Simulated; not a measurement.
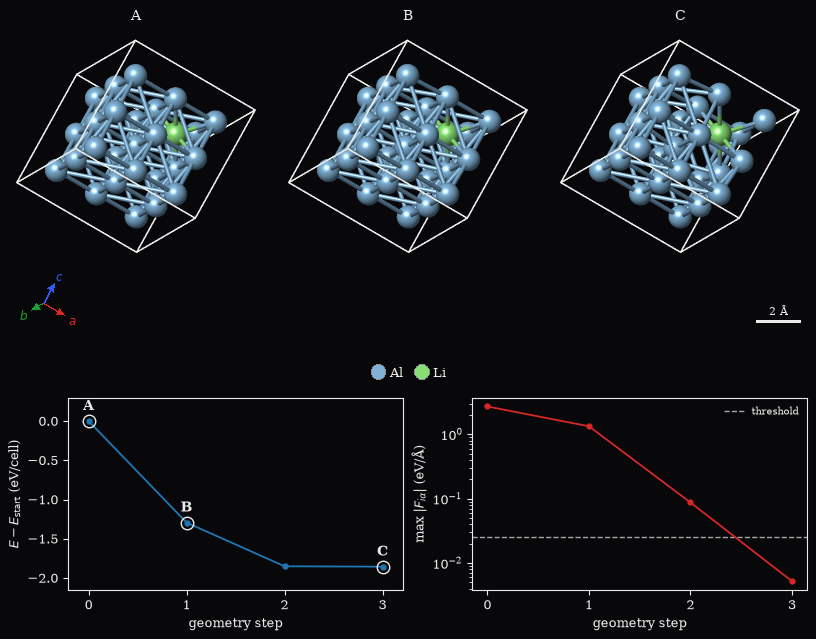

Frames of a relaxation of a defect cell of composition LiAl27, marked on the history of the run. Style: ball-and-stick. Shown: the cell of the calculation (origin shifted), from a free direction.

Case: Li interstitial, charge +0, atoms relaxed at the host's cell.

Theory: DFT PBE, scalar-relativistic, plane waves, PAW. (plane-wave cutoff 420 eV; k-point mesh 4 × 4 × 4; occupations gaussian; smearing width 0.1 eV; no spin polarisation; atoms relaxed in a fixed cell; force threshold 0.025 eV/Å; at most 45 steps)

Question: Describe the path.

Answer: The largest moves, 0.25 Å, are those of Al atoms. Li stays in place. The cell stays as it was. Among the contacts that change: Al–Al 2.858 → 3.217 Å, Al–Li 2.021 → 2.275 Å, Al–Al 2.858 → 2.685 Å, Al–Al 2.858 → 2.839 Å. The energy falls by 1.856 eV per cell of the calculation in 3 geometry steps. Largest force component: 2.7 eV/Å at the start, 0.0052 eV/Å at the end. From step 0 to 1: Al atoms move most (0.11 Å), energy −1.294 eV per cell of the calculation. From step 1 to 3: Al atoms move most (0.15 Å), energy −0.562 eV per cell of the calculation.

| step | E − E(0), meV/atom | largest force component, eV/Å |
| --- | --- | --- |
| 0 | 0.00 | 2.7012 |
| 1 | -46.22 | 1.3317 |
| 2 | -66.11 | 0.0873 |
| 3 | -66.28 | 0.0052 |

The PBE relaxation behind this (28 atoms in its input) took 23 s of wall time on 4 threads of Arm Neoverse V1, with a peak memory of 1.2 GiB. The command was `dft run input.yaml --threads 4 --pin off --max-ram 10240MiB --backend cpu --events-out ev --progress --plain --runs-dir out`. The machine was shared, and the program was a development build.
